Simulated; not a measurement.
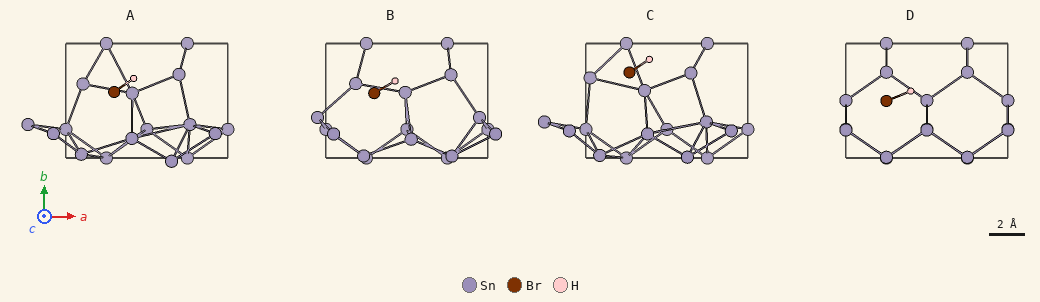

4 geometries from one constrained relaxation of a slab of composition Sn12HBr (cut from the Fd-3m phase), in shuffled order. A ball-and-stick model of the cell of the calculation, outlined in the plane, without the vacuum, seen along the c axis.

Case: 1 HBr a cell, flat, over a hollow Sn-Sn-Sn site. The slab is the (1 1 0) face of Sn with HBr on it. 4 atoms are held fixed.

Theory: DFT PBE, scalar-relativistic, plane waves, PAW. Settings: plane-wave cutoff 420 eV; k-point mesh 2 × 3 × 1; occupations gaussian; smearing width 0.1 eV; no spin polarisation; dipole correction; atoms relaxed in a fixed cell; force threshold 0.04 eV/Å; at most 100 steps.

Order the frames from highest to lowest energy.

Answer. D, B, A, C. They are steps 0, 12, 24, 39, at +1.756 eV per cell of the calculation, +0.751 eV per cell of the calculation, +0.171 eV per cell of the calculation relative to the last. Over 38 accepted moves (39 points after the start) the energy falls by 1.756 eV per cell of the calculation. The largest force component left free by the constraints goes from 1.4 to 0.019 eV/Å. 1 step only repeated the SCF at the same geometry. The largest move is that of a Sn atom, 2.72 Å within the plane. By element the largest moves are Sn 2.72 Å, H 2.36 Å, Br 1.93 Å. The cell stays as it was. Among the contacts that change: Sn–Sn 5.518 → 3.240 Å, Sn–Sn 5.469 → 3.272 Å, Sn–Sn 5.518 → 3.375 Å, Sn–Sn 5.518 → 3.572 Å. New near contacts form: Sn–Sn (5.47 → 3.27 Å), Sn–Sn (5.52 → 3.24 Å). Near contacts open: Sn–Sn (2.87 → 3.97 Å). Among the angles between lasting bonds that change: Sn–Sn–Sn 109.6° → 162.7°, Sn–Sn–Sn 109.6° → 58.8°, Sn–Sn–Sn 109.4° → 62.5°. Cost: 7.2 min on 4 threads of Intel(R) Xeon(R) 6975P-C (Granite Rapids), on a shared host, peak memory 2.6 GiB.

Limits of the set-up: the periodic images lie only 6.7 Å apart, so the values are limited by the cell's size.
